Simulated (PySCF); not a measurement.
**A series of single points on Si**

System: Si (P6/mmm, 1 atom in the cell).
Method: Kohn-Sham DFT of a periodic cell in Gaussian orbitals, PBEsol, DZVP-MOLOPT-SR/GTH-PBE, no spin polarisation (PySCF 2.14.0).

The 7 runs differ only in the geometry, by an even scaling of the cell at fixed fractional positions. The structure derives from a Materials Project entry.

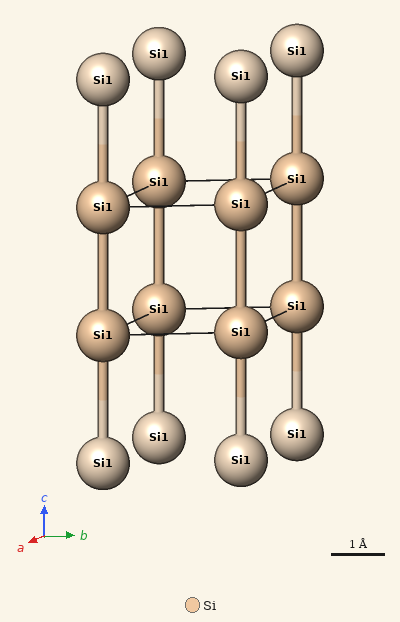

Figure 1. The structure of run 4 (ball-and-stick view of the cell of the calculation, seen slightly off an axis; neighbours outside the cell are drawn fainter; atoms are numbered from 1 in the order of the input). An atom can appear more than once, as a periodic image.

## Input of run 4
```python
import json
import numpy as np
from pyscf.pbc import gto, scf, dft, df

cell = gto.Cell()
cell.a = '''
  2.6205428149    0.0000000000    0.0000000000
 -1.3102714075    2.2694566494    0.0000000000
  0.0000000000    0.0000000000    2.4663543900'''
cell.atom = '''
Si   0.0000000000    0.0000000000    0.0000000000'''
cell.unit = 'A'
cell.basis = 'DZVP-MOLOPT-SR-GTH-q4'
cell.pseudo = 'GTH-PBE-q4'
cell.ke_cutoff = 50  # hartree
cell.exp_to_discard = 0.02
cell.precision = 1e-08
cell.space_group_symmetry = True
cell.symmorphic = False
cell.max_memory = 2940  # MB
cell.verbose = 4
cell.build()

res = {}
kpts = cell.make_kpts([12, 12, 11], space_group_symmetry=True, time_reversal_symmetry=True)
cell.space_group_symmetry = False  # the mesh holds the operations; no search on the supercells of the integral code
mf = dft.KRKS(cell, kpts, xc='pbesol')
mf = mf.multigrid_numint()
mf = mf.smearing(sigma=0.00183747, method='fermi')  # hartree
mf.conv_tol = 1e-07
mf.max_cycle = 60

mf.kernel()
res.update(converged=bool(mf.converged), e_tot=mf.e_tot, nelec=cell.nelectron, nao=cell.nao, mesh=list(map(int, cell.mesh)), a=cell.lattice_vectors().tolist(), coords=cell.atom_coords().tolist(),
           mo_energy=[np.real(x).tolist() for x in mf.mo_energy], mo_occ=[np.real(x).tolist() for x in mf.mo_occ])
res.update(e_free=mf.e_free, e_zero=mf.e_zero)
res.update(kpts=kpts.kpts_scaled_ibz.tolist(), weights=kpts.weights_ibz.tolist())
res['parts'] = {k: float(np.real(v)) for k, v in mf.scf_summary.items() if np.isscalar(v)}
json.dump(res, open('results.json', 'w'))
if not mf.converged:
    raise SystemExit('SCF not converged')

print('levels (eV)')
for i, kp in enumerate(res['kpts'][:40]):
    print('k %7.4f %7.4f %7.4f  ' % tuple(kp), ' '.join('%.3f' % (x * 27.211386) for x in res['mo_energy'][i][:7]))

mf = mf.to_khf()  # unfold to the whole mesh
kpts = mf.kpts
# Mulliken populations
dm, s = np.asarray(mf.make_rdm1()), np.asarray(mf.get_ovlp())
sites = cell.aoslice_by_atom()[:, 2:]
tot = np.einsum('kij,kji->i', dm, s).real / len(kpts)
res['mulliken'] = [cell.atom_charge(i) - tot[a0:a1].sum() for i, (a0, a1) in enumerate(sites)]
print('Mulliken charges', np.round(res['mulliken'], 5))

# density of states, Gaussians of 0.15 eV
e = np.asarray(mf.mo_energy).real.reshape(1, -1) * 27.211386
ef = mf.get_fermi()
ef = np.max(ef) * 27.211386
x = np.arange(-15, 10.01, 0.1) + round(ef, 1)
dos = np.exp(-((x[:, None, None] - e) / 0.15) ** 2 / 2).sum(-1).T / (0.15 * np.sqrt(2 * np.pi) * len(kpts)) * 2
res.update(dos_e=x.tolist(), dos=dos.tolist())
for a, b in zip(x[::5], dos.T[::5]):
    print('%8.2f' % a, ' '.join('%9.4f' % y for y in b))

# density on a uniform mesh
grids = dft.gen_grid.UniformGrids(cell)
grids.mesh = [15, 15, 15]
grids.build()
ni = dft.numint.KNumInt()
rho = [ni.get_rho(cell, x, grids, kpts) for x in [dm]]
np.save('rho.npy', np.reshape(rho, (-1, *grids.mesh)))
res['done'] = True
json.dump(res, open('results.json', 'w'))
```

Command:
```bash
OMP_NUM_THREADS=2 python -u run.py > log
```

Lattice vectors (Å) and fractional positions of run 4:
```
   2.620543    0.000000    0.000000
  -1.310271    2.269457    0.000000
   0.000000    0.000000    2.466354
Si  0.000000  0.000000  0.000000
```

Run 3 has the same physical settings and fractional positions; its lattice vectors (Å) are:
```
   2.602955    0.000000    0.000000
  -1.301477    2.254225    0.000000
   0.000000    0.000000    2.449801
```

## Results, with one run withheld

```csv
run,volume per atom (Å³),"free energy per atom, from the lowest run given (meV)"
1,13.788,35.52
2,14.081,18.78
3,14.375,?
4,14.668,1.56
5,14.961,0.00
6,15.255,2.52
7,15.548,8.67
```

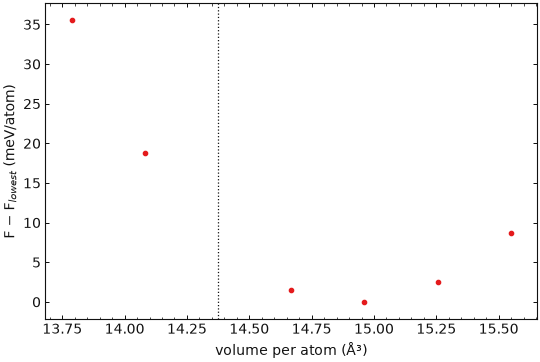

Figure 2. Free energy per atom of the runs given; the dotted line marks run 3.

Estimate the energy of run 3 from the others.

A cubic polynomial in V^(−2/3) (the Birch–Murnaghan form), fitted to the 6 runs given, misses them by under 0.01 meV per atom. With x = V^(−2/3) − 0.16668 Å⁻², it reads F = 1.2309 + 1496.2 x + 4.4379e+05 x² + 6.5603e+05 x³ (meV per atom). At run 3 it gives 7.63 meV per atom, and the run itself gives 7.65. The fit has its minimum at 14.922 Å³ per atom, where V d²F/dV² gives 114 GPa. Cell shape and fractional positions are held, so this is the stiffness under even scaling; the relaxed bulk modulus wasn't computed.

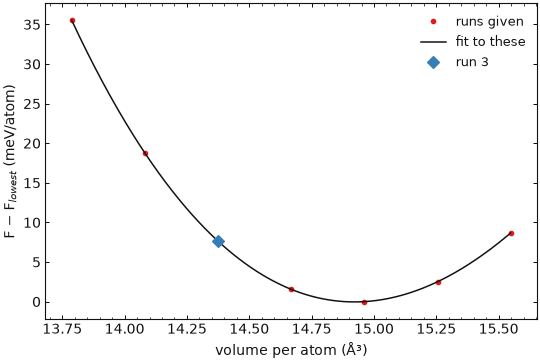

Figure 3. The fit and the withheld run.

## Output, shortened to warnings, some set-up lines, iterations and results (run 3)
```
k-points in IBZ                         weights
[...]
cycle= 1 E= -3.91973115380957  delta_E= 0.0465  |g|= 0.226  |ddm|= 19.6
cycle= 2 E= -3.9200450048001  delta_E= -0.000314  |g|= 0.0316  |ddm|= 1.54
cycle= 3 E= -3.92005229308112  delta_E= -7.29e-06  |g|= 0.00232  |ddm|= 0.224
cycle= 4 E= -3.92005249954737  delta_E= -2.06e-07  |g|= 0.000112  |ddm|= 0.0157
cycle= 5 E= -3.92005249447958  delta_E= 5.07e-09  |g|= 1.11e-07  |ddm|= 0.000628
    sigma = 0.00183747  Optimized mu = 0.388755918676  entropy = 0.0602575142133
nelec by numeric integration = 3.9999999999911737
    Total E(T) = -3.92005249448748  Free energy = -3.92016321586212  E0 = -3.9201078551748
Extra cycle  E= -3.92005249448748  delta_E= -7.9e-12  |g|= 2.27e-08  |ddm|= 9.52e-07
converged SCF energy = -3.92005249448748
levels (eV)
k  0.0000  0.0000  0.0000   -3.771 18.538 18.900 21.415 21.415 24.058 24.058
k  0.0000  0.0000  0.5455   0.819 3.690 24.834 24.834 26.496 26.496 28.668
k  0.0000  0.0000  0.6364   -0.706 5.933 23.827 23.827 26.071 26.071 30.190
k  0.0000  0.0000  0.7273   -2.028 8.687 22.800 22.800 25.397 25.397 28.712
k  0.0000  0.0000  0.8182   -2.995 11.775 22.032 22.032 24.717 24.717 25.849
k  0.0000  0.0000  0.9091   -3.580 15.106 21.569 21.569 22.532 24.232 24.232
k  0.5000  0.5000  0.0000   2.896 3.570 15.974 17.476 24.109 27.510 29.004
k  0.5000  0.5000  0.5455   7.390 7.665 9.684 12.374 19.639 23.694 24.816
k  0.5000  0.5000  0.6364   5.984 6.300 11.933 14.482 18.580 22.796 26.599
k  0.5000  0.5000  0.7273   4.647 5.162 14.299 17.479 17.655 21.755 29.107
k  0.5000  0.5000  0.8182   3.678 4.288 16.355 16.648 21.440 21.478 31.854
k  0.5000  0.5000  0.9091   3.091 3.751 16.143 17.322 22.674 25.394 30.856
k  0.5833  0.4167  0.0000   1.094 5.729 16.145 17.669 23.137 28.365 28.630
k  0.5833  0.4167  0.5455   5.595 7.951 10.505 13.892 19.798 23.929 25.026
k  0.5833  0.4167  0.6364   4.101 8.299 11.050 16.037 18.748 23.098 26.789
k  0.5833  0.4167  0.7273   2.810 7.309 13.411 17.650 18.766 22.298 29.280
k  0.5833  0.4167  0.8182   1.862 6.447 15.902 16.819 20.418 23.600 32.015
k  0.5833  0.4167  0.9091   1.287 5.910 16.314 17.391 21.663 26.802 30.341
k  0.6667  0.3333  0.0000   -0.641 8.536 16.661 18.220 21.659 26.976 30.659
k  0.6667  0.3333  0.5455   3.908 6.572 13.148 16.746 20.275 24.605 25.628
k  0.6667  0.3333  0.6364   2.394 8.589 12.042 18.731 19.251 23.975 27.332
k  0.6667  0.3333  0.7273   1.089 9.697 12.405 18.163 20.536 23.953 29.769
k  0.6667  0.3333  0.8182   0.133 9.175 14.928 17.335 20.638 26.198 32.464
k  0.6667  0.3333  0.9091   -0.447 8.700 16.830 17.385 20.755 29.030 29.174
k  0.6667  0.6667  0.0000   4.937 5.832 5.832 25.012 27.214 30.171 30.171
k  0.6667  0.6667  0.5455   9.279 9.583 9.583 12.313 15.363 15.363 34.192
k  0.6667  0.6667  0.6364   7.895 8.532 8.532 14.322 17.505 17.505 33.799
k  0.6667  0.6667  0.7273   6.634 7.411 7.411 16.830 20.715 20.715 33.213
k  0.6667  0.6667  0.8182   5.696 6.545 6.545 19.624 24.486 24.486 32.654
k  0.6667  0.6667  0.9091   5.125 6.011 6.011 22.617 28.221 28.221 29.799
k  0.7500  0.2500  0.0000   -2.007 11.664 17.525 19.009 20.445 25.678 31.336
[...]
```

Time and hardware: 7 timed runs behind this needed 1.8 to 2.4 min of wall time each (median 2.2 min), on 2 threads of AMD EPYC (Zen 3). The hosts were shared with other jobs.
